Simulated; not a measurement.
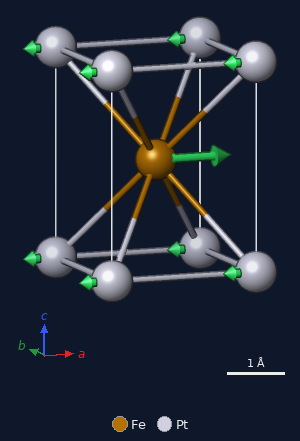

Normal modes of a crystal of FePt, at the zone centre. The optical levels lie at 157 (×2), 226 cm⁻¹. One mode is drawn. The green arrows give the relative displacements of the atoms. The picture is a ball-and-stick view of the cell of the calculation, seen slightly off an axis.

All numbers below come from an electronic-structure code, DFT PBE, scalar-relativistic, plane waves, PAW. (plane-wave cutoff 420 eV; k-point mesh 20 × 20 × 14; occupations gaussian; smearing width 0.2 eV; collinear spin)

The frequencies depend somewhat on the k-mesh and the smearing.

Which of these frequencies is the drawn mode's?

Answer. The level at 157 cm⁻¹. This is the E_u mode (doubly degenerate; one member of the set is drawn), the lowest optical level, infrared-active by symmetry. The Fe sublattice moves against the Pt sublattice, along a; the kinetic energy is shared as Fe 78 %, Pt 22 %. In this calculation the crystal has no gap, so free carriers would screen its infrared response.

The PBE phonon run behind this took 15 min on one thread of Arm Neoverse V2, with a peak memory of 2 GiB. Command: `dft run input.yaml --threads 1 --pin off --max-ram 2560MiB --backend cpu --events-out ev --progress --plain --runs-dir out`. The host was shared, so the time is rough. The program was a development build.
